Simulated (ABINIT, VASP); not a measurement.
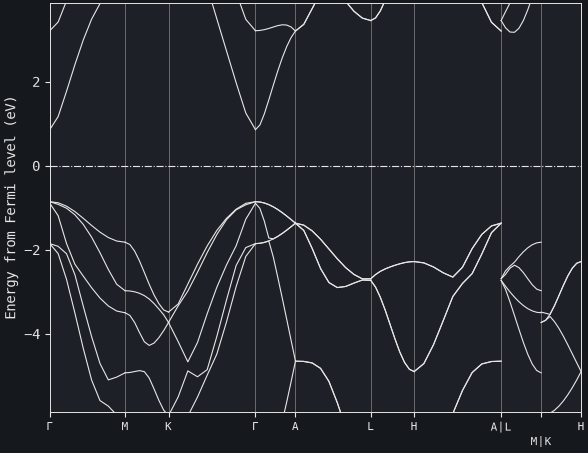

Band structure. Energies are counted from the Fermi level, put mid-gap where there is a gap.

> Which of these calculations gave it?
A. rocksalt MgS, space group Fm-3m (No. 225), 2 atoms in the primitive cell (cubic a = 5.203 Å); LDA
B. cubic perovskite-type CaTiO₃, space group Pm-3m, 5 atoms in the cell (cubic a = 3.843 Å); r2SCAN
C. rocksalt SnAs, space group Fm-3m (No. 225), 2 atoms in the primitive cell (cubic a = 5.681 Å); r2SCAN
D. wurtzite GaN, space group P6_3mc, 4 atoms in the cell (a = 3.219 Å, c = 5.244 Å (hexagonal axes)); PBE

D. The bands leave a gap. The gap along this path is 1.71 eV and direct: both edges lie at Γ. Two bands meet at the valence-band top at Γ: it is doubly degenerate (spin aside). The next level lies only 0.04 eV lower. The direct gaps are 1.71 eV at Γ, 4.57 eV at A and 6.14 eV at L. A hexagonal (primitive) lattice: the path Γ–M–K–Γ–A–L–H–A|L–M|K–H runs through the special points of its Brillouin zone.

Level of theory: PBE, VASP PAW PBE potentials, release 64 (Ga_h, N_h), no spin polarisation, no spin-orbit coupling, 12×12×6 k mesh, 900 eV cutoff, Gaussian smearing of 0.02 eV; code VASP 6.6.1.

LDA, GGA and most meta-GGA functionals understate gaps. The cell was derived from a database entry in an earlier step, so it needn't be the measured one.

Wall times: r2SCAN band structure in ABINIT (2 atoms), 4.2 min on one thread. They ran on various AMD EPYC, Arm Neoverse and Intel Xeon processors. The hosts were shared with other jobs.
